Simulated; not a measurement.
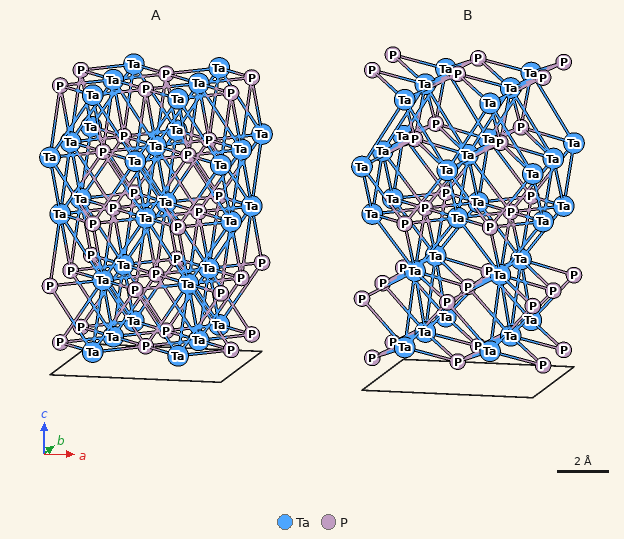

Two geometries of a slab of composition TaP (cut from the I4_1/amd phase), drawn at one scale. One is the start of a relaxation, the other its converged end. A ball-and-stick model of the 2 × 2 repeat of the cell, outlined in the plane, without the vacuum, seen slightly off an axis.

Method: DFT PBE, scalar-relativistic, plane waves, PAW. Settings: plane-wave cutoff 420 eV; k-point mesh 10 × 10 × 1; occupations gaussian; smearing width 0.1 eV; no spin polarisation; dipole correction; atoms relaxed in a fixed cell; force threshold 0.02 eV/Å; at most 60 steps.

> Which one is relaxed?

Structure B is the relaxed one. The slab is the (0 0 1) face of TaP. Over 7 accepted moves (8 points after the start) the energy falls by 2.328 eV per cell of the calculation. The largest force component goes from 0.7 to 0.0083 eV/Å. 1 step only repeated the SCF at the same geometry. The largest moves relative to the layer's centre, 0.63 Å, are those of P atoms. Largest moves by element: P 0.63 Å, Ta 0.37 Å. The lattice vectors keep their values. Some distances before and after: P–Ta 3.140 → 4.002 Å, P–Ta 3.140 → 2.590 Å, P–Ta 3.140 → 3.576 Å, P–Ta 3.140 → 2.843 Å. Bond angles that change, for instance: Ta–P–Ta 180.0° → 140.9°, Ta–P–Ta 180.0° → 143.7°, Ta–P–Ta 113.2° → 134.2°.

Cost: the PBE relaxation behind this (10 atoms in its input) needed 4.9 min of wall time on 2 threads of Intel Xeon Platinum 8375C (Ice Lake), with a peak memory of 0.87 GiB. The command was `dft run input.yaml --threads 2 --pin off --max-ram 4096MiB --backend cpu --events-out ev --progress --plain --runs-dir out`. The host was shared, and the program was a development build.
